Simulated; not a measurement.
Geometry relaxation of Al (part 2 of 2)

Al (slab, 10 atoms in the cell); DFT PBE, scalar-relativistic, plane waves, PAW, no spin polarisation; cutoff 420 eV, 12×12×1 k-mesh, Gaussian smearing of 0.1 eV. The structure derives from a Materials Project entry. It belongs to a series of runs on one base structure; here: (0 0 1) slab, atoms relaxed.

Geometry of the input (Å; fractional positions):
```
2.8543  0.0000  0.0000
-1.4272  2.4719  0.0000
0.0000  0.0000  36.1122
Al 0.3333  0.6667  0.2077
Al 0.0000  0.0000  0.2726
Al 0.6667  0.3333  0.3376
Al 0.0000  0.0000  0.4026
Al 0.3333  0.6667  0.4675
Al 0.0000  0.0000  0.5325
Al 0.6667  0.3333  0.5974
Al 0.0000  0.0000  0.6624
Al 0.3333  0.6667  0.7274
Al 0.0000  0.0000  0.7923
```

```
WARN: The output density's exchange-correlation potential varies sharply where the density is thin. Do not read a vacuum level from v_tot or v_xc, or from such a field of the output density. On a cell that repeats whose density bears no net charge and no dipole along the vacuum's axis use v_es (v_loc + v_h of the components); under efield.dipole_correction with no amplitude use v_es + v_field, which holds any external_charges[].barrier, or the levels of the report's work_function block, which leave it out; under a non-zero efield.amplitude the vacuum is tilted and has no level; on a cell that repeats and bears such a dipole with no correction it is tilted too, and efield.dipole_correction with no amplitude gives each side of its ramp a level where efield: is served; in a cell that repeats whose density bears a net charge (total_charge, or a fill off its count) it is curved and has none; of a slab under crystal.periodic whose density bears no net charge use v_es, which has a level on each side, short of where the two are joined; of another it falls or rises all the way out and has none; of a slab beside external_charges read slab_vacuum_level instead, which it has where they leave it neutral. The grid or the basis barely resolves most such structure, and the values can differ between equally converged runs; as a rule a tighter scf.convergence.dr2_threshold does not remove it. Where the density itself ripples (under the LDA too) a higher basis.ecutwfc lessens it. The files hold the spikes' plane waves up to the density's cutoff. Files: v_tot_of_output_density and the like, and their columns of v_z.tsv (output.write_potential); v_xc_of_output_density and the like, and their columns of v_comp_z.tsv (output.write_potential_components). Measured: with its Gaussian average of σ = 0.25 Å subtracted twice, the exchange-correlation potential is over 0.1 eV at 52 of the grid points where the equally averaged density (valence and model cores) is under 1e-3 e/Å³, and 0.227 eV at the most among them, at an averaged density of 7.5e-8 e/Å³. The input density's (outcome.potential() and, of a run that writes arrays, v_tot and v_xc) is over 0.1 eV, so measured, at 1 points of its own thin density, 0.129 eV at the most. See output.write_potential in the manual, Limitations
SCF converged after 6 iterations
Free energy (F): -5374.193837 eV
Harris-Foulkes:  -5374.193837 eV  (|F-HF|=5.65e-9)
Internal energy: -5374.171472 eV  (E = F + TS)
E sigma→0 (E₀):  -5374.182654 eV
Entropy (-TS):   -0.022365 eV (-2.236 meV/atom)
Fermi energy:    3.733569 eV
Dipole field:    D = 0.000585 V/Å  (p = 0.000824 e·Å, saw-weighted, corrected)
Work function:   Φ+ = 4.0229 eV   Φ− = 4.0441 eV
Levels:          The Fermi level and band energies are counted from a zero that moves with the ramp; work functions are not
--- Per-component energies (eV) ---
  E_band       = -16.524511
  E_kinetic    = 223.893102
  E_local      = -8596.766598  (includes V_loc(G=0)·N_el)
  E_nonlocal   = 103.981261
  E_hartree    = 4287.782038
  E_xc         = -395.207084
  E_vxc        = -286.676321  (∫ρ·V_xc dr)
  E_paw        = -4673.234251  (= ΣΔE_a)
  E_vpaw       = -36.517350  (= ΣTr[D̂ρ^β])
  E_aug_tail   = -0.000022  (compensation charges beyond the density's cutoff)
  E_efield     = 0.000000  (sawtooth field / dipole correction)
  E_vefield    = 0.000000  (∫n·V_field dr)
  E_ewald      = 3675.380082
  E_smearing   = -0.022365  (= −TS)
  E_closure    = -0.000000  (closes the sum)
  Σ components = -5374.193837   (vs F -5374.193837, Δ=0.00e0)
--- Forces (eV/Å), atoms counted from 1 ---
  atom   1  Al     0.00000000    -0.00000000     0.00204291
  atom   2  Al     0.00000000     0.00000000     0.00181416
  atom   3  Al    -0.00000000     0.00000000     0.00220530
  atom   4  Al     0.00000000    -0.00000000    -0.00078894
  atom   5  Al     0.00000000    -0.00000000    -0.00476924
  atom   6  Al     0.00000000    -0.00000000     0.00451722
  atom   7  Al    -0.00000000     0.00000000     0.00210750
  atom   8  Al     0.00000000    -0.00000000    -0.00498750
  atom   9  Al     0.00000000    -0.00000000     0.00110834
  atom  10  Al    -0.00000000     0.00000000    -0.00324436
  max |Σ_I F_I| component: 5.38e-6 eV/Å
--- Band table (eV; the first three rows and the last of 19) ---
  k-point 0: bands = ["-7.3088", "-7.0997", "-6.7949", "-6.3459", "-5.7969", "-5.1403", "-4.3798", "-3.4798", "-2.4883", "-1.3555", "-0.2949", "1.0238", "2.3508", "3.7246", "5.0784", "6.3378", "7.1841", "7.9524", "8.1354", "9.5232", "9.6461", "11.4606", "11.5471", "13.6441", "13.6532"]
  k-point 1: bands = ["-7.1408", "-6.9319", "-6.6275", "-6.1789", "-5.6304", "-4.9745", "-4.2147", "-3.3156", "-2.3248", "-1.1917", "-0.1377", "1.1817", "2.5070", "3.8786", "5.2303", "6.4896", "7.3440", "8.1091", "8.2915", "9.6662", "9.7841", "11.5330", "11.6002", "11.9134", "12.1411"]
  k-point 2: bands = ["-6.6382", "-6.4299", "-6.1264", "-5.6792", "-5.1323", "-4.4784", "-3.7209", "-2.8244", "-1.8363", "-0.7030", "0.3332", "1.6525", "2.9708", "4.3321", "5.6704", "6.9162", "7.7887", "8.4743", "8.6463", "8.9580", "9.0120", "9.2479", "9.6188", "10.0952", "10.2151"]
  k-point 18: bands = ["0.4204", "0.5695", "0.5706", "0.6105", "0.7553", "0.7706", "0.8729", "1.0337", "1.0420", "1.2157", "1.4207", "1.4350", "1.7206", "1.8508", "1.9953", "2.6972", "2.7302", "2.9929", "3.2359", "3.3237", "3.5729", "3.9679", "4.3773", "4.8377", "5.2967"]
--- Relaxed structure (3 steps of the walk, 3 accepted, 0 SCFs on fresh bases) ---
  F+E_penalty+E_count = -5374.19383653 eV   max|allowed force component| = 4.988e-3 eV/Å
  atoms:
    - { symbol: Al, position: [0.3333333333333333, 0.6666666666666666, 0.20885148767179332] }
    - { symbol: Al, position: [-1.423938012509831e-17, -1.6653345371558388e-17, 0.2738484986765592] }
    - { symbol: Al, position: [0.6666666666666666, 0.3333333333333333, 0.3383340665350357] }
    - { symbol: Al, position: [-1.456605005222708e-17, -1.665334537155839e-17, 0.4030680681089589] }
    - { symbol: Al, position: [0.3333333333333333, 0.6666666666666666, 0.4677907300667525] }
    - { symbol: Al, position: [-1.5010187341997388e-17, -1.665334537155839e-17, 0.5320367510146334] }
    - { symbol: Al, position: [0.6666666666666666, 0.3333333333333333, 0.5966283082302422] }
    - { symbol: Al, position: [-1.5178416693896502e-17, -1.6653345371558394e-17, 0.6615947176031614] }
    - { symbol: Al, position: [0.3333333333333333, 0.6666666666666666, 0.7259881668658693] }
    - { symbol: Al, position: [-1.501584657771986e-17, -1.6653345371558397e-17, 0.7918592052269942] }
```

## Trajectory as extended XYZ (Å, eV, eV/Å), 3 frames, from step=1 to step=3
```
10
Lattice="2.8543 0.0000 0.0000 -1.4272 2.4719 0.0000 0.0000 0.0000 36.1122" Properties=species:S:1:pos:R:3:forces:R:3 step=1 energy=-5374.19037
Al    0.0000    1.6479    7.5000    0.0000   0.0000  -0.0053
Al    0.0000    0.0000    9.8458    0.0000   0.0000   0.0450
Al    1.4272    0.8240   12.1916    0.0000   0.0000  -0.0227
Al    0.0000    0.0000   14.5374    0.0000   0.0000   0.0061
Al    0.0000    1.6479   16.8832    0.0000   0.0000   0.0392
Al    0.0000    0.0000   19.2290    0.0000   0.0000  -0.0278
Al    1.4272    0.8240   21.5748    0.0000   0.0000  -0.0393
Al    0.0000    0.0000   23.9206    0.0000   0.0000   0.0558
Al    0.0000    1.6479   26.2664    0.0000   0.0000  -0.1309
Al    0.0000    0.0000   28.6122    0.0000   0.0000   0.0799
10
Lattice="2.8543 0.0000 0.0000 -1.4272 2.4719 0.0000 0.0000 0.0000 36.1122" Properties=species:S:1:pos:R:3:forces:R:3 step=2 energy=-5374.19347
Al    0.0000    1.6479    7.5342    0.0000   0.0000   0.0107
Al    0.0000    0.0000    9.8848    0.0000   0.0000  -0.0109
Al    1.4272    0.8240   12.2129    0.0000   0.0000   0.0142
Al    0.0000    0.0000   14.5546    0.0000   0.0000  -0.0059
Al    0.0000    1.6479   16.8939    0.0000   0.0000  -0.0111
Al    0.0000    0.0000   19.2122    0.0000   0.0000   0.0056
Al    1.4272    0.8240   21.5449    0.0000   0.0000   0.0180
Al    0.0000    0.0000   23.8974    0.0000   0.0000  -0.0339
Al    0.0000    1.6479   26.2181    0.0000   0.0000   0.0421
Al    0.0000    0.0000   28.6080    0.0000   0.0000  -0.0289
10
Lattice="2.8543 0.0000 0.0000 -1.4272 2.4719 0.0000 0.0000 0.0000 36.1122" Properties=species:S:1:pos:R:3:forces:R:3 step=3 energy=-5374.19384
Al    0.0000    1.6479    7.5421    0.0000   0.0000   0.0020
Al    0.0000    0.0000    9.8893    0.0000   0.0000   0.0018
Al    1.4272    0.8240   12.2180    0.0000   0.0000   0.0022
Al    0.0000    0.0000   14.5557    0.0000   0.0000  -0.0008
Al    0.0000    1.6479   16.8929    0.0000   0.0000  -0.0048
Al    0.0000    0.0000   19.2130    0.0000   0.0000   0.0045
Al    1.4272    0.8240   21.5456    0.0000   0.0000   0.0021
Al    0.0000    0.0000   23.8916    0.0000   0.0000  -0.0050
Al    0.0000    1.6479   26.2170    0.0000   0.0000   0.0011
Al    0.0000    0.0000   28.5958    0.0000   0.0000  -0.0032
```

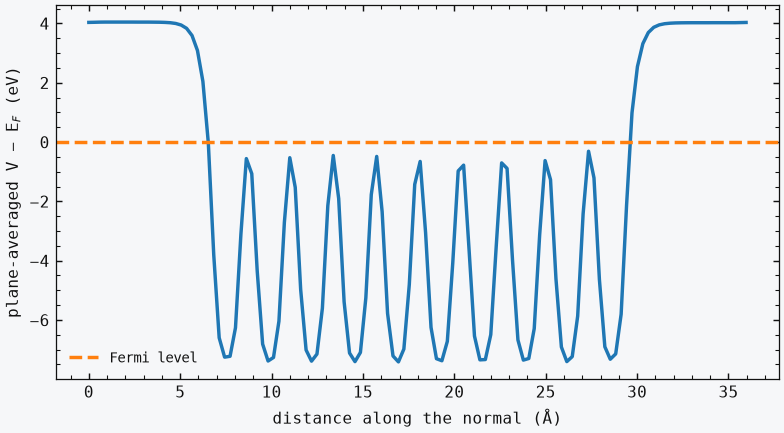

Figure 1. Plane average of the electrostatic potential energy of an electron across the cell, from the Fermi level. The vacuum level lies 4.02 eV above the Fermi level on the upper side and 4.04 eV on the lower.

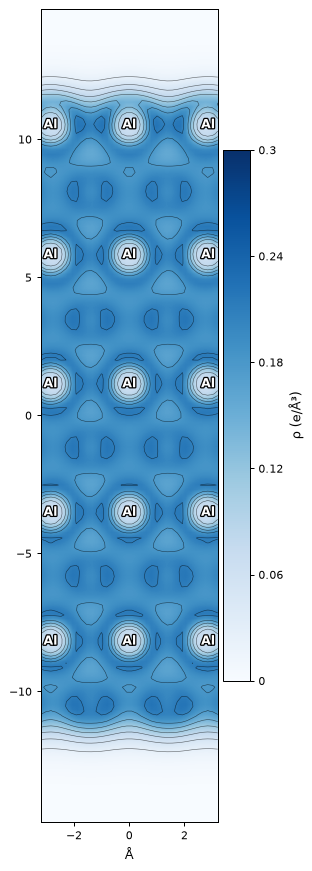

Figure 2. Valence pseudo-density on the (11̄0) plane of the calculation cell, a cut from vacuum to vacuum. Al–Al (2.85 Å): ρ at the midpoint is about 0.2 e/Å³. The density dies away to nearly zero in the vacuum. The plotted fields are those of the smooth pseudo-waves, so they aren't physical inside the PAW spheres.

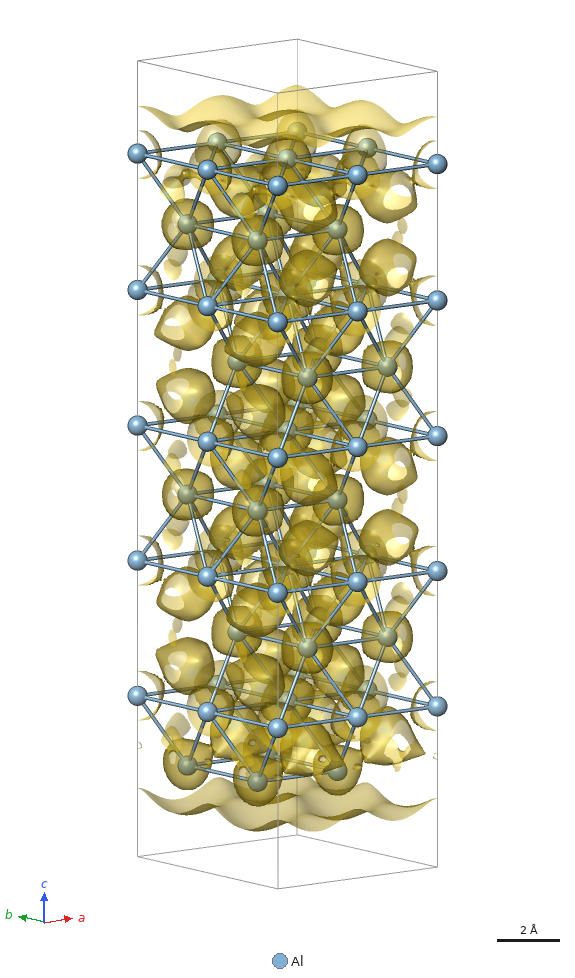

Figure 3. Isosurface of the ELF at 0.5 (yellow), seen at an oblique angle. Only the valence region is drawn (cores and ρ < 0.01 e/Å³ removed). Sticks mark near contacts. Values along some short contacts: Al–Al (2.85 Å): the ELF peaks at about 0.65 between the atoms. Al–Al (2.89 Å): the ELF is about 0.60 at the midpoint (metallic bonding.

## Results in brief

| quantity | value |
| --- | --- |
| outcome | converged |
| electrons treated | 30 |
| free energy | −5374.1938 eV |
| work function, top face | 4.02 eV |
| work function, bottom face | 4.04 eV |
| Fermi energy | 3.734 eV |
| gap on the k-point mesh | none (metallic) |
| final volume | 254.79 Å³ |
| work function (upper face) | 4.02 eV |
| largest force (length of the vector) at the end | 0.005 eV/Å |
| hardware | 1 thread of AMD EPYC 7571, 32 GiB of memory available, shared host |
| wall time | 1.8 min |
| peak memory | 0.5 GiB |

The program warns: the exchange-correlation potential is rough where the density is thin.
